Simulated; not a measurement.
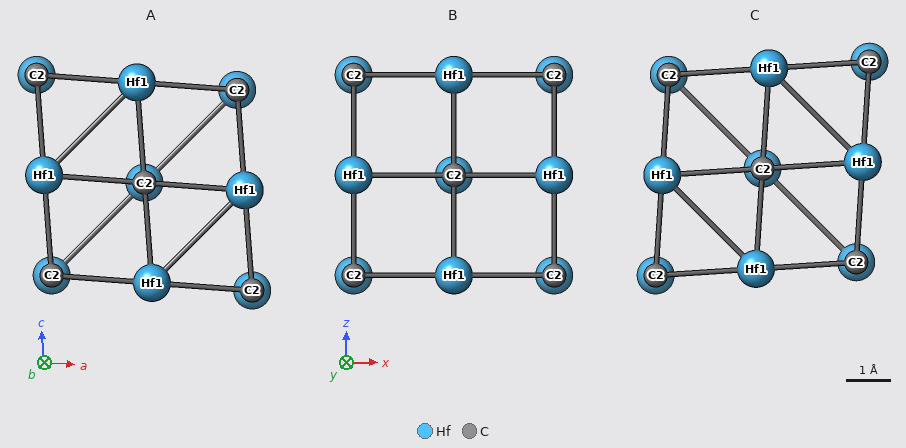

Energy scan for crystalline HfC (Fm-3m), in which the cell is strained in shear in the xz plane, with the atoms kept at their fractional coordinates. x, y and z are the Cartesian axes of the input. Style: ball-and-stick. Shown: the conventional cell (4 times the calculation's cell), along the b axis. Lengths and directions refer to the drawn axes.

Level of theory: DFT PBEsol, scalar-relativistic, plane waves, PAW. Set-up: plane-wave cutoff 420 eV; k-point mesh 18 × 18 × 18; occupations gaussian; smearing width 0.15 eV; no spin polarisation. Energies (free energies at the smearing named) are counted from the cell as listed in its source, which wasn't relaxed.

**Rank the frames from lowest to highest energy.**

Lowest first: B (the strain 0.00, 0.0 meV/atom), C (the strain 0.1312, 111.6 meV/atom), A (the strain −0.15, 145.4 meV/atom). Over the whole scan: of the computed points the lowest is at the strain 0.00, 0.0 meV/atom. At the ends of the scan the energy is 145.4 meV/atom (−0.15) and 145.4 meV/atom (0.15). The unrelaxed reference is under a pressure of −6.5 GPa. The distortion takes the space group from Fm-3m to Immm. At the strain −0.15 the cell of the drawing goes a 4.650 → 4.663 Å, c 4.650 → 4.663 Å, β 90.0° → 98.6°.

Timing: 9 of the runs behind this (PBEsol single point; inputs of 2 atoms) needed 8.2 to 30 s of wall time each (median 21 s), on one thread of Arm Neoverse V1. Launch command: `dft run input.yaml --threads 1 --pin off --max-ram 2560MiB --backend cpu --events-out ev --progress --plain --runs-dir out`. The hosts were shared, and the program was a development build.
